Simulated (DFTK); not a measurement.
System: MoSe₂ (space group P6_3/mmc).

Method: plane-wave DFT, no spin polarisation; energies at scaled volumes of the given cell, shape and fractions fixed, counted from the fit's minimum, third-order Birch-Murnaghan fit (DFTK 0.8.2). All runs: no spin polarisation.

- k mesh: 5×5×1
- occupations: Fermi–Dirac
- smearing width: 0.05 eV

Settings that differ: PBEsol: wave cutoff 952 eV, potentials sg15-pbe-1.2; LDA: wave cutoff 1030 eV, potentials cp2k.nc.sr.lda.v0_1.semicore.gth; AM05: wave cutoff 952 eV, potentials sg15-pbe-1.2.

What does the calculation give for the energy against volume, with one curve for each functional? The cases: PBEsol; LDA; AM05.

The fitted equilibrium volumes, smallest first, are LDA 20.342, AM05 20.790, PBEsol 20.811 Å³/atom. The fitted bulk moduli, smallest first, are AM05 125.7, PBEsol 126.8, LDA 133.9 GPa.

PBEsol:
| volume (Å³/atom) | energy (meV/atom) |
| --- | --- |
| 18.92 | 80.56 |
| 19.32 | 48.02 |
| 19.73 | 24.60 |
| 20.13 | 9.37 |
| 20.53 | 1.51 |
| 20.93 | 0.29 |
| 21.34 | 5.04 |

LDA:
| volume (Å³/atom) | energy (meV/atom) |
| --- | --- |
| 18.92 | 47.51 |
| 19.32 | 23.41 |
| 19.73 | 8.17 |
| 20.13 | 1.08 |
| 20.53 | 0.77 |
| 20.93 | 6.68 |
| 21.34 | 18.65 |

AM05:
| volume (Å³/atom) | energy (meV/atom) |
| --- | --- |
| 18.92 | 78.07 |
| 19.32 | 46.25 |
| 19.73 | 23.44 |
| 20.13 | 8.72 |
| 20.53 | 1.28 |
| 20.93 | 0.39 |
| 21.34 | 5.39 |

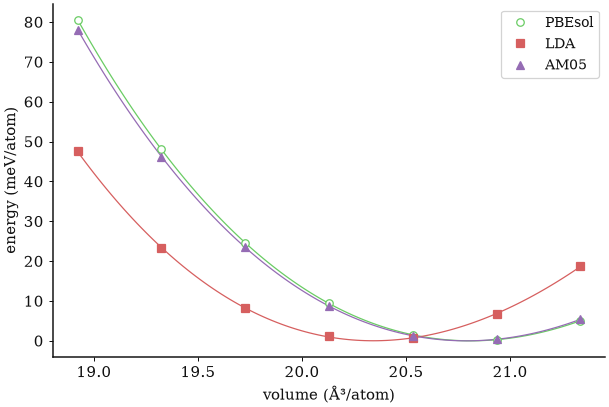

Caveats: coarse k mesh; the atomic fractions, and in a volume scan the shape, are frozen while scaling, which makes layered, chain and framework solids too stiff.

Wall time of the runs with 6 atoms in the input: LDA equation of state, 8 min; AM05 equation of state, 10 min; PBEsol equation of state, 11 min. They ran on one thread of Intel Xeon Platinum 8488C (Sapphire Rapids). Launch command: `julia --threads=1 run.jl`. This isn't a like-for-like benchmark. The hosts were shared with other jobs.
